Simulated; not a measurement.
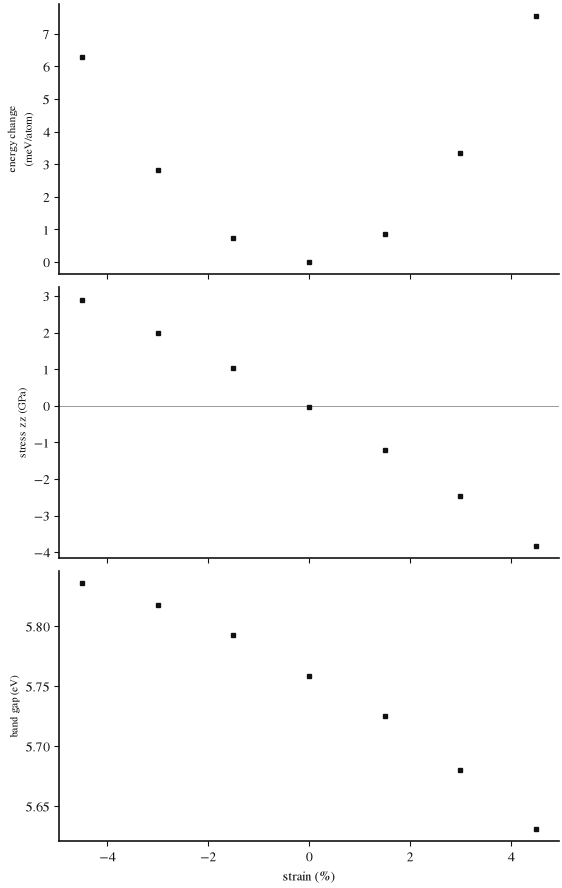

Calculation: energy, stress and cell of a relaxed crystal along a series of strains, atoms and what the cell freedom names relaxed within the symmetry; stress is positive in compression; plane waves with PAW datasets, Γ-centred k mesh; energies extrapolated to zero smearing. Level: LDA, no spin polarisation.

wave cutoff 420 eV; k mesh 6×6×4; occupations Gaussian; smearing width 0.02 eV; strain kind uniaxial along c; cell freedom lengths a and b free, angles held.

Structure:
```xyz
12
Lattice="4.9289 0.0000 0.0000 0.0000 4.9289 0.0000 0.0000 0.0000 7.2888" Properties=species:S:1:pos:R:3 pbc="T T T"
Si    0.0000    0.0000    0.0000
Si    0.0000    2.4644    1.8222
Si    2.4644    2.4644    3.6444
Si    2.4644    0.0000    5.4666
O     0.4857    1.2322    0.9111
O     1.2322    2.9502    2.7333
O     3.6967    1.9787    2.7333
O     4.4432    3.6967    0.9111
O     2.9502    3.6967    4.5555
O     3.6967    0.4857    6.3777
O     1.2322    4.4432    6.3777
O     1.9787    1.2322    4.5555
```

Energy change, stress zz and band gap against strain for SiO₂, space group I-42d (No. 122).

The energy rises on both sides of the starting structure, which is therefore the lowest of these points. The energy change is 6.29 meV/atom at strain −4.5 % and 7.55 meV/atom at 4.5 %; the lowest computed point is at strain 0.0 % (0.00 meV/atom). The stress zz falls from 2.90 GPa at strain −4.5 % to −3.82 GPa at 4.5 %, and changes sign near −0.1 %. The band gap stays open and runs from 5.836 eV at strain −4.5 % to 5.631 eV at 4.5 %.

Wall time of the runs with 12 atoms in the input: LDA single point, 23 s on one thread of virtual AMD Turin (Zen 5); LDA cell relaxation (6 runs), 3.5 to 5.5 min each on one thread of Intel Xeon at 2.5 GHz (Skylake/Cascade Lake). Launch command: `dft run input.yaml --threads 1 --pin off --max-ram 2560MiB --backend cpu --events-out ev --progress --plain --runs-dir out`. This isn't a like-for-like benchmark. The hosts were shared, so the times are rough. The program was a development build.
